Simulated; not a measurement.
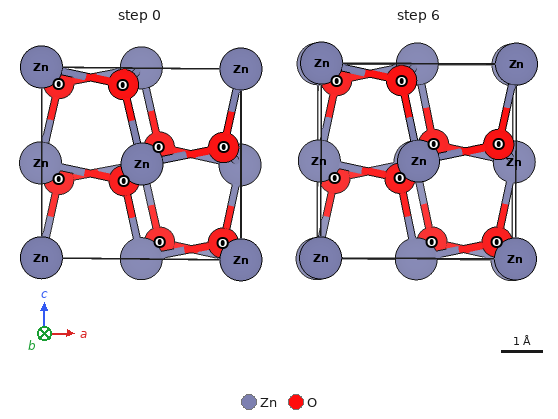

The structure of crystalline ZnO$_{2}$ (set up in P1) before (left) and after (right) a relaxation, at one scale.

The picture is a ball-and-stick view of the cell of the calculation, seen along the b axis.

Case: cell sheared at random, sigma 0.06, atoms nudged by 0.01 Å; relaxed back.

Computed with an electronic-structure code, DFT PBEsol, scalar-relativistic, plane waves, PAW. Settings: plane-wave cutoff 420 eV; k-point mesh 6 × 6 × 6; occupations gaussian; smearing width 0.05 eV; no spin polarisation; cell and atoms relaxed; force threshold 0.01 eV/Å; at most 80 steps.

Describe what moved and what it gained.

Answer. A Zn atom moves most relative to the cell: 0.031 Å along [−2 3 1]. Largest moves by element: Zn 0.031 Å, O 0.022 Å. Cell: a 4.986 → 4.870 Å (−2.3 %), b 4.855 → 4.869 Å (+0.3 %), c 4.767 → 4.868 Å (+2.1 %), α 89.5° → 90.0°, β 90.6° → 90.0°, γ 88.0° → 90.0°. Volume +0.1 %. Among the contacts that change: O–Zn 2.170 → 2.097 Å, O–Zn 2.039 → 2.096 Å, O–Zn 2.144 → 2.097 Å, O–O 1.504 → 1.476 Å. Bond angles that change, for instance: Zn–O–O 111.8° → 108.6°, O–Zn–O 95.4° → 92.4°, O–Zn–O 84.9° → 87.6°. The space group (tolerance 0.01 Å) goes from P1 (No. 1) to Pa-3 (No. 205). The energy falls by 0.124 eV per cell of the calculation in 4 accepted moves (6 points after the start). The largest force component goes from 0.53 to 0.00028 eV/Å. Pressure: 0.36 GPa at the start and 0.00 GPa at the end. The SCF was repeated twice at an unchanged geometry on a basis and grid sized afresh for the cell, which shifted the energy by 7.7 meV per cell of the calculation at most. The run took 6.1 min on 2 threads of Arm Neoverse V1, with other jobs on the host, peak memory 0.79 GiB.
